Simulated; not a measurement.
This input was run:

```
crystal:
  lattice:
    - [5.6574267962, 0.0, 0.0]
    - [-2.8287133981, 4.8994753256, 0.0]
    - [0.0, 0.0, 21.774087045]
  atoms:
    - { symbol: F, position: [0.1666666667, 0.3333333333, 0.3674092045] }
    - { symbol: F, position: [0.1666666667, 0.8333333333, 0.3674092045] }
    - { symbol: F, position: [0.6666666667, 0.3333333333, 0.3674092045] }
    - { symbol: F, position: [0.6666666667, 0.8333333333, 0.3674092045] }
    - { symbol: Li, position: [0.3333333333, 0.1666666667, 0.4204455227] }
    - { symbol: Li, position: [0.3333333333, 0.6666666667, 0.4204455227] }
    - { symbol: Li, position: [0.8333333333, 0.1666666667, 0.4204455227] }
    - { symbol: Li, position: [0.8333333333, 0.6666666667, 0.4204455227] }
    - { symbol: F, position: [0.5, 0.5, 0.4734818409] }
    - { symbol: F, position: [0.5, 0.0, 0.4734818409] }
    - { symbol: F, position: [0.0, 0.5, 0.4734818409] }
    - { symbol: F, position: [0.0, 0.0, 0.4734818409] }
    - { symbol: Li, position: [0.6666666667, 0.3333333333, 0.5265181591] }
    - { symbol: Li, position: [0.6666666667, 0.8333333333, 0.5265181591] }
    - { symbol: Li, position: [0.1666666667, 0.3333333333, 0.5265181591] }
    - { symbol: Li, position: [0.1666666667, 0.8333333333, 0.5265181591] }
    - { symbol: F, position: [0.8333333333, 0.6666666667, 0.5795544773] }
    - { symbol: F, position: [0.8333333333, 0.1666666667, 0.5795544773] }
    - { symbol: F, position: [0.3333333333, 0.6666666667, 0.5795544773] }
    - { symbol: F, position: [0.3333333333, 0.1666666667, 0.5795544773] }
    - { symbol: Li, position: [0.0, 0.5, 0.6325907955] }
    - { symbol: Li, position: [0.0, 0.0, 0.6325907955] }
    - { symbol: Li, position: [0.5, 0.5, 0.6325907955] }
    - { symbol: Li, position: [0.5, 0.0, 0.6325907955] }
basis:
  ecutwfc: 420
kpoints:
  mp_grid: { grid: [3, 3, 1] }
hamiltonian:
  xc: pbe
  dispersion: d3bj
scf:
  occupations: { method: gaussian, width: 0.05 }
output:
  forces: true
  eigenvalues: true
  write_density: true
  write_potential: true
  elf: true
  volumetric_format: npy
relax:
  adjacent_minimum: "off"
  f_tol: 0.03
  max_steps: 70
  constraints: [{ sites: [0, 1, 2, 3, 4, 5, 6, 7, 8, 9, 10, 11] }]
efield:
  axis: 3
  dipole_correction: true
  ramp_width: 0.04
```

Run as:
```bash
dft run input.yaml --threads 2 --pin off --max-ram 5120MiB --backend cpu --events-out ev --progress --plain --runs-dir out
```

What does the potential across the slab give for the work function?

The work function is 4.16 eV at the right face and 11.05 eV at the left. The vacuum level is 6.88 eV higher at the left than at the right, so the slab carries a dipole along its normal; the ramp in the vacuum, at or near the edge of the plot, is the dipole correction that keeps each side flat. The outermost atoms are 5.6 Å apart, which leaves 16.2 Å of vacuum in a cell 21.8 Å high.

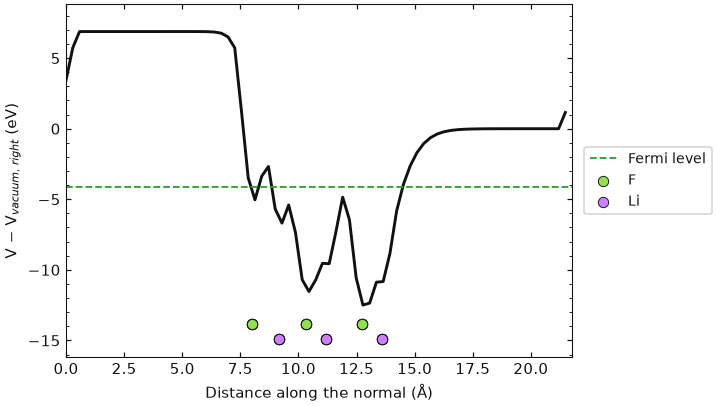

Plane-averaged electrostatic potential energy of an electron across the slab; circles at the bottom mark the heights of the atoms (positions after relaxation).

Cost: a run of the PBE+D3(BJ) relaxation behind this (24 atoms in its input) took 71 s of wall time on 2 threads of Intel Xeon Platinum 8488C (Sapphire Rapids), with a peak memory of 0.96 GiB. The host was shared, so the time is rough. The program was a development build.
